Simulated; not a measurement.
# Mending a single-point calculation on BN

System: BN (R3m, 2 atoms in the cell).
Method of the first run: DFT, LDA, dispersion d3bj, plane waves, PAW, no spin polarisation.

The structure derives from a Materials Project entry. Some settings of this run were made unusual or wrong on purpose. Text and figures count atoms from 1; the logs count them from 0 in places.

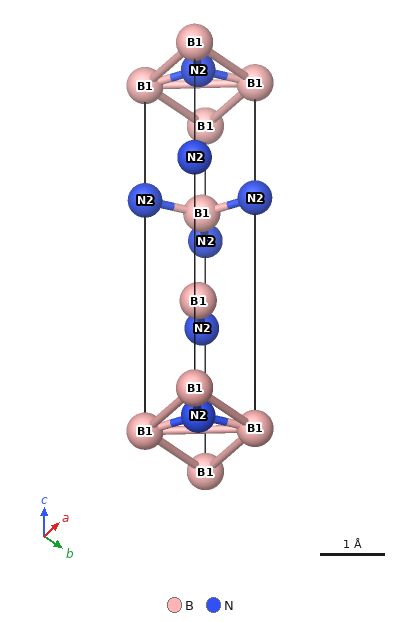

Fig. 1: The input geometry (ball-and-stick view of the cell 3 times as large as that of the calculation, set on its symmetry axes, seen at an oblique angle; atoms are numbered from 1 in the order of the input). Near neighbours in the crystal (not all of them lie inside the picture): B has 6 B at 1.74 Å and 3 N at 1.00 Å; N has 3 B at 1.00 Å.

## Input file, the first run
```yaml
crystal:
  lattice:
    - [0.86886119, 0.50163724, 2.02449333]
    - [-0.86886119, 0.50163724, 2.02449333]
    - [0.0, -1.00327449, 2.02449333]
  atoms:
    - { symbol: B, position: [3.84556e-05, 3.84556e-05, 3.84556e-05] }
    - { symbol: "N", position: [0.3323945444, 0.3323945444, 0.3323945444] }
basis:
  ecutwfc: 520.0
kpoints:
  mp_grid: { grid: [12, 12, 12] }
hamiltonian:
  xc: lda
  dispersion: d3bj
scf:
  occupations: { method: gaussian, width: 0.05 }
  max_iter: 75
output:
  forces: true
  eigenvalues: true
  stress: true
```

Launched with:
```bash
dft run input.yaml --threads 1 --pin off --max-ram 2048MiB --backend cpu --events-out ev --progress --plain --runs-dir out
```

Hardware: 1 thread of AMD EPYC (Zen 3), 32 GiB of memory available, shared host.

## Output, shortened to warnings, some set-up lines, iterations and results (the first run)
```
Warning: the engine holds no damping parameters fitted to this dispersion correction and functional, so the run takes those fitted to pbe (hamiltonian.dispersion, under Limitations)
Basis set: ecut = 520 eV, 133 PW (Γ)
Symmetry: 6 space group operations
k-points: 189 of 1728 (time reversal used)
Initial density: superposition of atomic densities (neutral atoms: chi_scale 0, normalization atom), corrected by the library's trained network
[...]
SCF iter   1: F=—  HF=-499.210030 eV  |F-HF|=—  |Δ(HF+E_count)|=         —  Δρ=1.10e-1  dr2=2.97e-1  ethr=1.77e-3  ⟨swp⟩=5.5  Hψ=10915  notcnv=0
SCF iter   2: F=—  HF=-499.122277 eV  |F-HF|=—  |Δ(HF+E_count)|=   8.78e-2  Δρ=4.93e-2  dr2=4.19e-2  ethr=1.77e-3  ⟨swp⟩=2.1  Hψ=3853  notcnv=0
SCF iter   3: F=—  HF=-499.122220 eV  |F-HF|=—  |Δ(HF+E_count)|=   5.62e-5  Δρ=6.18e-3  dr2=4.04e-4  ethr=5.24e-4  ⟨swp⟩=3.3  Hψ=3092  notcnv=0
SCF iter   4: F=—  HF=-499.122481 eV  |F-HF|=—  |Δ(HF+E_count)|=   2.61e-4  Δρ=6.16e-4  dr2=8.30e-6  ethr=5.05e-6  ⟨swp⟩=1.3  Hψ=1873  notcnv=0
SCF iter   5: F=—  HF=-499.122479 eV  |F-HF|=—  |Δ(HF+E_count)|=   1.63e-6  Δρ=7.03e-5  dr2=9.07e-8  ethr=1.04e-7  ⟨swp⟩=2.3  Hψ=2109  notcnv=0
SCF iter   6: F=-499.122479 eV  HF=-499.122479 eV  |F-HF|=8.81e-10  |Δ(HF+E_count)|=   2.62e-8  Δρ=1.38e-5  dr2=2.38e-9  ethr=1.13e-9  ⟨swp⟩=4.2  Hψ=8224  notcnv=0
SCF 1 converged in 6 iterations: F = -499.122479 eV  dr2 = 2.38e-9
SCF converged after 6 iterations
Free energy (F): -499.122479 eV
Harris-Foulkes:  -499.122479 eV  (|F-HF|=8.81e-10)
Internal energy: -499.122479 eV  (E = F + TS)
E sigma→0 (E₀):  -499.122479 eV
Fermi energy:    27.536118 eV
--- Per-component energies (eV) ---
  E_band       = 114.257252
  E_kinetic    = 262.862847
  E_local      = -194.793685  (includes V_loc(G=0)·N_el)
  E_nonlocal   = 97.684119
  E_hartree    = 60.410437
  E_xc         = -106.714898
  E_vxc        = -133.389264  (∫ρ·V_xc dr)
  E_paw        = -205.967085  (= ΣΔE_a)
  E_vpaw       = -38.927891  (= ΣTr[D̂ρ^β])
  E_aug_tail   = 0.000014  (compensation charges beyond the density's cutoff)
  E_ewald      = -411.787655
  E_disp       = -0.942452  (pairwise vdW)
  E_core_change = 0.125878  (= ΣΔE_core)
  E_smearing   = -0.000000  (= −TS)
  E_closure    = -0.000000  (closes the sum)
  Σ components = -499.122479   (vs F -499.122479, Δ=0.00e0)
--- Forces (eV/Å), atoms counted from 1 ---
  atom   1  B      0.00000000    -0.00000000     1.42209234
  atom   2  N      0.00000000     0.00000000    -1.42232858
  max |Σ_I F_I| component: 2.36e-4 eV/Å
--- Stress (GPa, compression-positive) ---
     2776.874671       0.000000       0.000000
        0.000000    2776.874671       0.000002
       -0.000000       0.000002     296.674937
  P = ⅓ Tr σ = 1950.1414 GPa (19501.414 kbar)
```

What went wrong, and how is the input to be mended?

Answer. The input was spoiled on purpose: a lattice far too small (`crystal.lattice`). The atoms are squeezed together and the pressure is enormous. The program still converged; that alone doesn't make its numbers results for the intended system. Notes on the run: the dispersion correction has no parameters fitted for this combination and takes those fitted for PBE.

A run of the same system that converges differs from this input as follows (lines with − go, lines with + come):
```diff
-    - [0.86886119, 0.50163724, 2.02449333]
-    - [-0.86886119, 0.50163724, 2.02449333]
-    - [0.0, -1.00327449, 2.02449333]
+    - [1.2288, 0.7094480108, 3.071]
+    - [-1.2288, 0.7094480108, 3.071]
+    - [0.0, -1.4188960216, 3.071]
-  max_iter: 75
```

## Output, shortened to warnings, some set-up lines, iterations and results (the second run)
```
Warning: the engine holds no damping parameters fitted to this dispersion correction and functional, so the run takes those fitted to pbe (hamiltonian.dispersion, under Limitations)
Basis set: ecut = 520 eV, 431 PW (Γ)
Symmetry: 6 space group operations
k-points: 189 of 1728 (time reversal used)
Initial density: superposition of atomic densities (neutral atoms: chi_scale 0, normalization atom), corrected by the library's trained network
[...]
SCF iter   1: F=—  HF=-526.655514 eV  |F-HF|=—  |Δ(HF+E_count)|=         —  Δρ=8.78e-3  dr2=1.07e-2  ethr=1.77e-3  ⟨swp⟩=4.2  Hψ=9907  notcnv=0
SCF iter   2: F=—  HF=-526.653144 eV  |F-HF|=—  |Δ(HF+E_count)|=   2.37e-3  Δρ=4.07e-3  dr2=1.06e-3  ethr=1.34e-4  ⟨swp⟩=2.3  Hψ=3857  notcnv=0
SCF iter   3: F=—  HF=-526.652849 eV  |F-HF|=—  |Δ(HF+E_count)|=   2.95e-4  Δρ=1.61e-3  dr2=1.65e-4  ethr=1.32e-5  ⟨swp⟩=2.7  Hψ=2403  notcnv=0
SCF iter   4: F=—  HF=-526.652815 eV  |F-HF|=—  |Δ(HF+E_count)|=   3.37e-5  Δρ=3.70e-4  dr2=9.27e-6  ethr=2.06e-6  ⟨swp⟩=1.0  Hψ=1528  notcnv=0
SCF iter   5: F=—  HF=-526.652814 eV  |F-HF|=—  |Δ(HF+E_count)|=   9.11e-7  Δρ=4.13e-5  dr2=1.32e-7  ethr=1.16e-7  ⟨swp⟩=1.3  Hψ=1697  notcnv=0
SCF iter   6: F=-526.652814 eV  HF=-526.652814 eV  |F-HF|=2.13e-9  |Δ(HF+E_count)|=   1.21e-8  Δρ=6.17e-6  dr2=3.06e-9  ethr=1.25e-9  ⟨swp⟩=5.0  Hψ=7268  notcnv=0
SCF 1 converged in 6 iterations: F = -526.652814 eV  dr2 = 3.06e-9
SCF converged after 6 iterations
Free energy (F): -526.652814 eV
Harris-Foulkes:  -526.652814 eV  (|F-HF|=2.13e-9)
Internal energy: -526.652814 eV  (E = F + TS)
E sigma→0 (E₀):  -526.652814 eV
Fermi energy:    7.673553 eV
--- Per-component energies (eV) ---
  E_band       = -12.232443
  E_kinetic    = 185.773907
  E_local      = -314.599480  (includes V_loc(G=0)·N_el)
  E_nonlocal   = 60.689210
  E_hartree    = 97.612422
  E_xc         = -91.804705
  E_vxc        = -114.507410  (∫ρ·V_xc dr)
  E_paw        = -192.162976  (= ΣΔE_a)
  E_vpaw       = -24.812936  (= ΣTr[D̂ρ^β])
  E_aug_tail   = 0.000007  (compensation charges beyond the density's cutoff)
  E_ewald      = -271.965216
  E_disp       = -0.321860  (pairwise vdW)
  E_core_change = 0.125878  (= ΣΔE_core)
  E_smearing   = -0.000000  (= −TS)
  E_closure    = -0.000000  (closes the sum)
  Σ components = -526.652814   (vs F -526.652814, Δ=0.00e0)
--- Forces (eV/Å), atoms counted from 1 ---
  atom   1  B      0.00000000    -0.00000000    -0.03611554
  atom   2  N      0.00000000     0.00000000     0.03620902
  max |Σ_I F_I| component: 9.35e-5 eV/Å
--- Stress (GPa, compression-positive) ---
       12.908444       0.000000       0.000000
        0.000000      12.908444       0.000000
       -0.000000       0.000000      -1.736545
  P = ⅓ Tr σ = 8.0268 GPa (80.268 kbar)
```

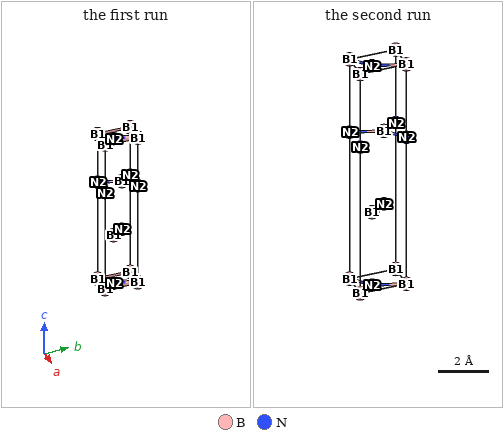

Fig. 2: The two input geometries at one scale (ball-and-stick view of the cell 3 times as large as that of the calculation, set on its symmetry axes, seen slightly off an axis). No atom moves by more than 0.005 Å relative to the cell. The volume changes by +203.4 %, with a = b 1.738 → 2.458 Å (+41.4 %), c 6.073 → 9.213 Å (+51.7 %). Among the contacts that change: B1–B1 1.738 → 2.458 Å, B1–N2 1.003 → 1.419 Å.

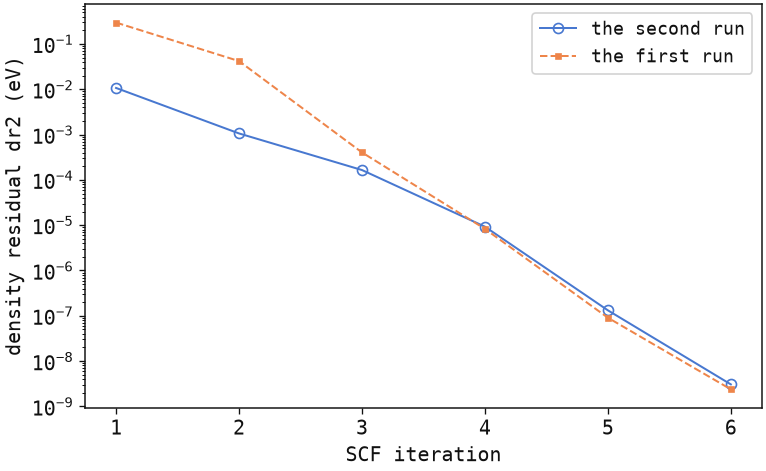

Fig. 3: Convergence of the two runs: density residual dr2 against the SCF iteration. The second run takes 6 iterations in all, and the first run takes 6.

## The two runs side by side

```tsv
quantity	the first run	the second run
outcome	converged	converged
free energy per atom (eV)	−249.5612	−263.3264
gap on the mesh (eV)	0.94	3.95
pressure (GPa)	1950.14	8.03
volume per atom (Å³)	2.65	8.03
largest force (eV/Å)	1.422	0.036
SCF iterations	6	6
irreducible k-points	189	189
plane waves at Γ	133	431
wall time (shared host)	1.8 s	3.3 s
```

With the same functional and potentials, the second run lies 13765.2 meV per atom lower. The gap on the mesh goes from 0.94 to 3.95 eV. The pressure goes from 1950.14 to 8.03 GPa. The largest force goes from 1.422 to 0.036 eV/Å. The volume per atom goes from 2.65 to 8.03 Å³. The number of SCF iterations is the same. The plane waves at Γ go from 133 to 431.

Notes on the second run: Notes on the run: the dispersion correction has no parameters fitted for this combination and takes those fitted for PBE.
